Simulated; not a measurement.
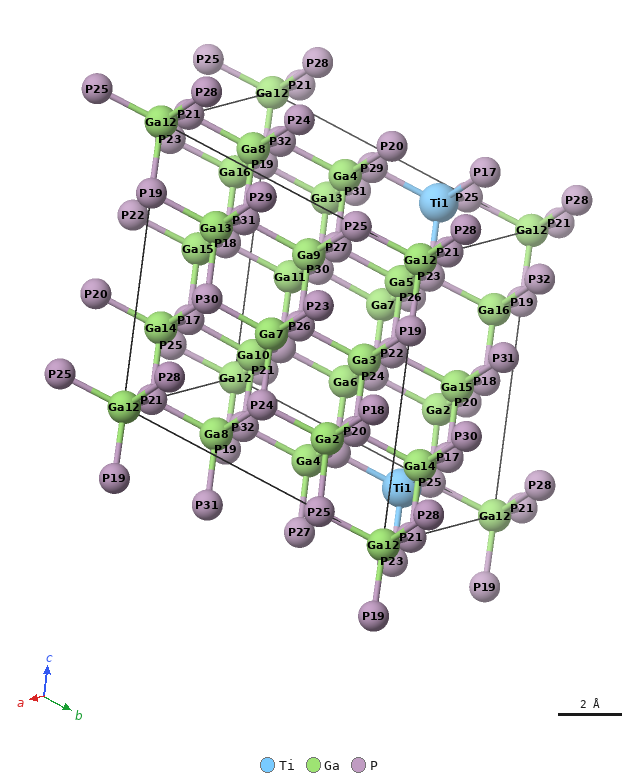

Figure 1. The structure as given in the input (ball-and-stick view of the cell of the calculation, seen slightly off an axis; bonded neighbours outside the cell are drawn too; atoms are numbered from 1 in the order of the input). Near neighbours in the crystal (not all of them lie inside the picture): Ti has 4 P at 2.42 to 2.46 Å; Ga has 4 P at 2.31 to 2.39 Å; P has 3 Ga at 2.31 to 2.39 Å and 1 Ti at 2.42 to 2.46 Å; P has 4 Ga at 2.35 to 2.36 Å.

# TiGa₁₅P₁₆: one change and its effect

System: TiGa₁₅P₁₆ (defect cell, 32 atoms in the cell, total charge +1).
Method of run A: DFT r2SCAN, scalar-relativistic, plane waves, PAW, spin-polarised.

The structure derives from a Materials Project entry. Text and figures count atoms from 1; the logs count them from 0 in places.

**The input, run A**
```yaml
crystal:
  lattice:
    - [-5.45162498, 5.45162498, -5.45162498]
    - [5.45162498, -5.45162498, -5.45162498]
    - [-5.45162498, -5.45162498, 5.45162498]
  atoms:
    - { symbol: Ti, position: [0.2454948538, 0.7501608955, 8.74435e-05], spin: 2.0 }
    - { symbol: Ga, position: [-0.0005183149, 0.7504109324, 0.2503725476] }
    - { symbol: Ga, position: [0.7495488312, 0.7503300825, 0.4998283473] }
    - { symbol: Ga, position: [0.5015257302, 0.4984228723, 0.0004453698] }
    - { symbol: Ga, position: [0.5000403853, 0.7503454197, 0.7497332419] }
    - { symbol: Ga, position: [0.2502212599, 0.4985289558, 0.2517454042] }
    - { symbol: Ga, position: [-0.0023070683, 0.4990537215, 0.4960062228] }
    - { symbol: Ga, position: [0.7495988328, 0.2503568328, -0.0001510915] }
    - { symbol: Ga, position: [0.7457845951, 0.4990878055, 0.7478986626] }
    - { symbol: Ga, position: [0.4996478301, 0.2509851949, 0.249956619] }
    - { symbol: Ga, position: [0.2495579301, 0.250338768, 0.4998612959] }
    - { symbol: Ga, position: [-0.0029320085, 0.0017372019, -0.0007448652] }
    - { symbol: Ga, position: [-0.0009371705, 0.2497429373, 0.7493282352] }
    - { symbol: Ga, position: [0.7533732981, 0.0022382647, 0.2523277698] }
    - { symbol: Ga, position: [0.5021280759, 0.0023026699, 0.5037082566] }
    - { symbol: Ga, position: [0.2489639712, 0.0016549018, 0.7473738029] }
    - { symbol: P, position: [0.512060666, 0.0065595951, 0.258543669] }
    - { symbol: P, position: [0.2500581562, 1.0011793016, 0.4986725553] }
    - { symbol: P, position: [0.99903466, 1.0003941516, 0.7493203092] }
    - { symbol: P, position: [0.7501612351, 0.7503486434, 0.2503516265] }
    - { symbol: P, position: [0.748315898, 1.0011529434, 1.0002877966] }
    - { symbol: P, position: [0.5000811575, 0.7503705928, 0.5004238556] }
    - { symbol: P, position: [0.246127253, 0.7510455608, 0.7431007256] }
    - { symbol: P, position: [-0.0007590647, 0.4995785542, 0.2477854563] }
    - { symbol: P, position: [0.9868959979, 0.7506612663, 0.99386846] }
    - { symbol: P, position: [0.7490133948, 0.5002769087, 0.4992512044] }
    - { symbol: P, position: [0.4975464471, 0.4995541972, 0.7494926065] }
    - { symbol: P, position: [0.2491163638, 0.2487481624, 0.2502431944] }
    - { symbol: P, position: [0.253183531, 0.4970219256, 0.0021938758] }
    - { symbol: P, position: [1.0015899222, 0.2520414576, 0.5010805357] }
    - { symbol: P, position: [0.7508186388, 0.2520798516, 0.7518892701] }
    - { symbol: P, position: [0.4999612644, 0.2486412133, -0.0006038879] }
  host:
    lattice:
      - [0.0, 2.72581249, 2.72581249]
      - [2.72581249, 0.0, 2.72581249]
      - [2.72581249, 2.72581249, 0.0]
    atoms:
      - { symbol: Ga, position: [0.0, 0.0, 0.0] }
      - { symbol: P, position: [0.75, 0.75, 0.75] }
total_charge: 1
basis:
  ecutwfc: 500
  xc_grid: 3
kpoints:
  mp_grid: { grid: [2, 2, 2], shift: [0.5, 0.5, 0.5] }
hamiltonian:
  xc: r2scan
scf:
  occupations: { method: gaussian, width: 0.01 }
output:
  forces: true
  stress: false
  eigenvalues: true
  populations: true
  charged_corrections:
    defect_position: [0.25, 0.75, 0.0]
    epsilon: [[11.3853, 0.0, 0.0], [0.0, 11.3853, 0.0], [0.0, 0.0, 11.3853]]
  write_density: true
  write_potential: true
  elf: true
  volumetric_format: npy
magnetization:
  spin_polarized: true
relax:
  adjacent_minimum: "off"
  f_tol: 0.025
  max_steps: 45
```

Launched with:
```bash
dft run input.yaml --threads 8 --pin off --max-ram 20480MiB --backend cpu --events-out ev --progress --plain --runs-dir out
```

Hardware: 8 threads of Intel Xeon @ 2.50GHz (Skylake/Cascade Lake), 189 GiB of memory available, shared host.

**Output, shortened to warnings, some set-up lines, iterations and results (run A)**
```
WARN: the starting moments were not kept: the SCF closed with an absolute magnetisation of 5.1e-4 μB, where they sum to 2 μB in size (1 site). That is at most 0.1 of that sum. Measured as dr2_m measures the in/out step, that magnetisation stands 6.9e-9 eV from none, at or under the dr2_threshold of 1.6e-5 eV: it is no larger than a step whose dr2_m would equal this threshold. The system may hold …
Basis set: ecut = 500 eV, 16415 PW (Γ), exchange–correlation on 216×216×216 points (27 copies of the dense FFT grid, shifted against one another)
Symmetry: 1 space group operations
k-points: 4 of 8 (time reversal used)
Initial density: superposition of atomic densities (chi_scale 0.1, normalization cell, long waves kept (reshape's long-wave potential 0.09 eV rms))
[...]
SCF iter   1: F=—  HF=-71529.292781 eV  |F-HF|=—  |Δ(HF+E_count)|=         —  Δρ=2.70e-2 (↑2.34e-2 ↓2.70e-2)  dr2=1.60e1  dr2_τ=7.74e-2  dr2_m=3.29e-1  M=0.000 μB ∫|m|=2.336 …
SCF iter   2: F=—  HF=-71528.484226 eV  |F-HF|=—  |Δ(HF+E_count)|=   8.09e-1  Δρ=1.99e-2 (↑1.85e-2 ↓1.99e-2)  dr2=7.60e0  dr2_τ=1.35e-2  dr2_m=2.94e-1  M=0.000 μB ∫|m|=2.004 …
SCF iter   3: F=—  HF=-71528.534022 eV  |F-HF|=—  |Δ(HF+E_count)|=   4.98e-2  Δρ=8.62e-3 (↑8.62e-3 ↓6.91e-3)  dr2=9.85e-1  dr2_τ=3.68e-3  dr2_m=1.17e-1  M=0.000 μB ∫|m|=1.383 …
SCF iter   4: F=—  HF=-71528.778546 eV  |F-HF|=—  |Δ(HF+E_count)|=   2.45e-1  Δρ=3.69e-3 (↑3.69e-3 ↓3.39e-3)  dr2=1.87e-1  dr2_τ=1.21e-3  dr2_m=3.94e-2  M=0.000 μB ∫|m|=1.051 …
SCF iter   5: F=—  HF=-71528.901353 eV  |F-HF|=—  |Δ(HF+E_count)|=         —  Δρ=3.32e-3 (↑3.26e-3 ↓3.32e-3)  dr2=3.08e-2  dr2_τ=1.56e-3  dr2_m=5.80e-2  M=0.000 μB ∫|m|=0.518 …
[... 36 lines ...]
SCF 4 converged in 5 iterations: F = -71529.061455 eV  dr2 = 3.13e-8
relax step   4: F+E_penalty+E_count = -71529.06145481 eV  Δ(F+E_penalty+E_count) = -3.650e-8 eV  max|allowed force component| = 8.103e-3 eV/Å  Δτ_max = 0.0000 Å  (5 SCF …
SCF iter   1: F=—  HF=-71529.061455 eV  |F-HF|=—  |Δ(HF+E_count)|=         —  Δρ=1.85e-7 (↑1.85e-7 ↓1.76e-7)  dr2=2.96e-9  dr2_τ=5.72e-12  dr2_m=1.15e-12  M=0.000 μB …
SCF iter   2: F=-71529.061455 eV  HF=-71529.061455 eV  |F-HF|=1.34e-8  |Δ(HF+E_count)|=   1.62e-9  Δρ=4.53e-7 (↑4.53e-7 ↓4.41e-7)  dr2=1.50e-8  dr2_τ=3.49e-11  dr2_m=6.65e-13 …
SCF 5 converged in 2 iterations: F = -71529.061455 eV  dr2 = 1.50e-8
SCF converged after 2 iterations
Stability not checked: this state was not tested for a lower state beside it, because the mixer in use, unlike msr1, does not test its closes by its own steps (another_mixer; see scf.mixing.algorithm and scf.lower_state_search)
Magnetization: 0.0000 μB (143.0000 up, 143.0000 down)
Absolute magnetization: 0.0000 μB (∫|ρ↑−ρ↓|, with the PAW one-centre terms)
Spin contamination: 0.0000 ħ² per cell (⟨S²⟩ above its minimum at these occupations)
Per-site moments (μB) at R_I (Å): [(-6.943068176548472e-7, 0.9875534062824487), (-2.230643864023236e-8, 0.9695451880016741), (2.7406354235366554e-9, 0.9716162621556877), (9.570651477720231e-10, 0.9695090321714597), (2.117218756363603e-9, 0.9695337059958886), (-8.353057695115837e-9, …
Free energy (F): -71529.061455 eV
Harris-Foulkes:  -71529.061455 eV  (|F-HF|=1.34e-8)
Internal energy: -71529.061455 eV  (E = F + TS)
E sigma→0 (E₀):  -71529.061455 eV
Fermi energy:    7.061190 eV
--- Per-component energies (eV) ---
  E_band       = -1245.717657
  E_kinetic    = 3113.116058
  E_local      = -34265.860371  (includes V_loc(G=0)·N_el)
  E_nonlocal   = 6946.067362
  E_hartree    = 15800.067007
  E_xc         = -1956.806531
  E_vxc        = -2056.842121  (∫ρ·V_xc dr)
  E_paw        = -40330.068279  (= ΣΔE_a)
  E_vpaw       = -6683.802348  (= ΣTr[D̂ρ^β])
  E_aug_tail   = -0.000535  (compensation charges beyond the density's cutoff)
  E_vtau       = 101.472653  (kinetic-family band-sum trace: ∫τ·v_τ [+ j·A + Jᵃ·Aᵃ] dr)
  E_ewald      = -20824.073187
[...]
```

Run B used a changed input.

**The two runs side by side**

| quantity | run A | run B |
| --- | --- | --- |
| outcome | converged | converged |
| free energy per atom (eV) | −2235.2832 | −2234.7912 |
| gap on the mesh (eV) | 1.54 | 0.66 |
| net moment of the cell (μB) | 0.00 | 2.00 |
| absolute moment of the cell (μB) | 0.00 | 2.21 |
| largest force (eV/Å) | 0.011 | 0.004 |
| SCF iterations | 37 | 32 |
| irreducible k-points | 4 | 4 |
| wall time (shared host) | 6.7 min | 6.1 min |

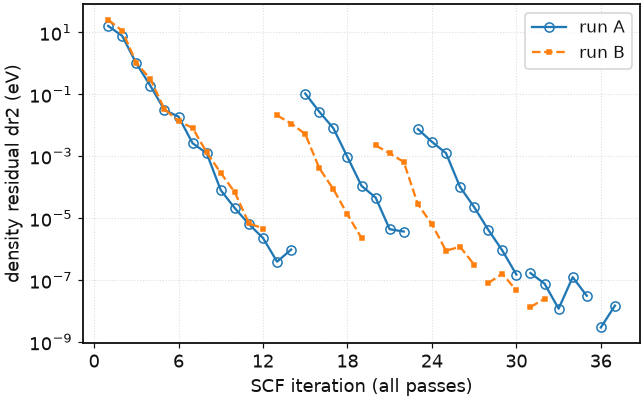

Figure 2. Convergence of the two runs: density residual dr2 against the SCF iteration. A break in a curve parts two SCF passes. Run A takes 37 iterations in all, and run B takes 32.

Which change of the input explains these differences?

The change (lines with − go, lines with + come):
```diff
-total_charge: 1
+total_charge: -1
```

The total energies belong to different systems, so their difference says nothing on which is more stable or more accurate. The gap on the mesh goes from 1.54 to 0.66 eV. The net moment of the cell goes from 0.00 to 2.00 μB. A charged cell is computed with a uniform neutralising background, so its energy and pressure depend on the cell and aren't those of a real crystal. The SCF takes 32 iterations over all geometry steps against 37.

**Output, shortened to warnings, some set-up lines, iterations and results (run B)**
```
Basis set: ecut = 500 eV, 16415 PW (Γ), exchange–correlation on 216×216×216 points (27 copies of the dense FFT grid, shifted against one another)
Symmetry: 1 space group operations
k-points: 4 of 8 (time reversal used)
Initial density: superposition of atomic densities (chi_scale 0.1, normalization cell, long waves kept (reshape's long-wave potential 0.09 eV rms))
[...]
SCF iter   1: F=—  HF=-71515.077798 eV  |F-HF|=—  |Δ(HF+E_count)|=         —  Δρ=2.49e-2 (↑2.49e-2 ↓2.45e-2)  dr2=2.53e1  dr2_τ=9.82e-2  dr2_m=1.45e-1  M=2.000 μB ∫|m|=2.264 …
SCF iter   2: F=—  HF=-71513.716819 eV  |F-HF|=—  |Δ(HF+E_count)|=    1.36e0  Δρ=1.77e-2 (↑1.75e-2 ↓1.77e-2)  dr2=1.11e1  dr2_τ=1.18e-2  dr2_m=1.81e-2  M=2.000 μB ∫|m|=2.286 …
SCF iter   3: F=—  HF=-71512.903129 eV  |F-HF|=—  |Δ(HF+E_count)|=   8.14e-1  Δρ=7.45e-3 (↑7.20e-3 ↓7.45e-3)  dr2=1.03e0  dr2_τ=4.13e-3  dr2_m=1.57e-2  M=2.000 μB ∫|m|=2.283 …
SCF iter   4: F=—  HF=-71513.140306 eV  |F-HF|=—  |Δ(HF+E_count)|=   2.37e-1  Δρ=3.76e-3 (↑3.60e-3 ↓3.76e-3)  dr2=3.07e-1  dr2_τ=9.25e-4  dr2_m=1.35e-3  M=2.000 μB ∫|m|=2.269 …
SCF iter   5: F=—  HF=-71513.247563 eV  |F-HF|=—  |Δ(HF+E_count)|=   1.07e-1  Δρ=1.24e-3 (↑1.15e-3 ↓1.24e-3)  dr2=3.29e-2  dr2_τ=2.20e-4  dr2_m=1.14e-3  M=2.000 μB ∫|m|=2.245 …
[... 31 lines ...]
SCF 4 converged in 3 iterations: F = -71513.317059 eV  dr2 = 4.67e-8
relax step   4: F+E_penalty+E_count = -71513.31705890 eV  Δ(F+E_penalty+E_count) = -1.967e-7 eV  max|allowed force component| = 3.860e-3 eV/Å  Δτ_max = 0.0000 Å  (3 SCF …
SCF iter   1: F=—  HF=-71513.317059 eV  |F-HF|=—  |Δ(HF+E_count)|=         —  Δρ=6.41e-7 (↑6.41e-7 ↓6.19e-7)  dr2=1.35e-8  dr2_τ=5.37e-11  dr2_m=5.63e-11  M=2.000 μB …
SCF iter   2: F=-71513.317059 eV  HF=-71513.317059 eV  |F-HF|=1.32e-8  |Δ(HF+E_count)|=   5.50e-9  Δρ=8.15e-7 (↑8.15e-7 ↓5.44e-7)  dr2=2.51e-8  dr2_τ=5.98e-11  dr2_m=2.98e-10 …
SCF 5 converged in 2 iterations: F = -71513.317059 eV  dr2 = 2.51e-8
SCF converged after 2 iterations
Stability not checked: this state was not tested for a lower state beside it, because the mixer in use, unlike msr1, does not test its closes by its own steps (another_mixer; see scf.mixing.algorithm and scf.lower_state_search)
Magnetization: 2.0000 μB (145.0000 up, 143.0000 down)
Absolute magnetization: 2.2070 μB (∫|ρ↑−ρ↓|, with the PAW one-centre terms)
Spin contamination: 0.0124 ħ² per cell (⟨S²⟩ above its minimum at these occupations)
Per-site moments (μB) at R_I (Å): [(1.1555487089828735, 1.0027674862225742), (0.008652825114543386, 0.9643898338185508), (0.0014145571409433521, 0.9692228201870345), (0.008655781310862318, 0.9643337698430149), (0.00865537664776898, 0.964397122047736), (0.008661735190830341, 0.9643124223466287), …
Free energy (F): -71513.317059 eV
Harris-Foulkes:  -71513.317059 eV  (|F-HF|=1.32e-8)
Internal energy: -71513.317059 eV  (E = F + TS)
E sigma→0 (E₀):  -71513.317059 eV
Fermi energy:    8.497669 eV
--- Per-component energies (eV) ---
  E_band       = -1219.439576
  E_kinetic    = 3144.512844
  E_local      = -34282.830567  (includes V_loc(G=0)·N_el)
  E_nonlocal   = 6952.759273
  E_hartree    = 15816.171547
  E_xc         = -1978.681881
  E_vxc        = -2088.218178  (∫ρ·V_xc dr)
  E_paw        = -40329.911076  (= ΣΔE_a)
  E_vpaw       = -6681.429468  (= ΣTr[D̂ρ^β])
  E_aug_tail   = -0.000530  (compensation charges beyond the density's cutoff)
  E_vtau       = 103.427127  (kinetic-family band-sum trace: ∫τ·v_τ [+ j·A + Jᵃ·Aᵃ] dr)
  E_ewald      = -20823.833688
[...]
```

For both runs: The electronic state found may not be the lowest one. For run A: Warnings: some starting moments were not kept.
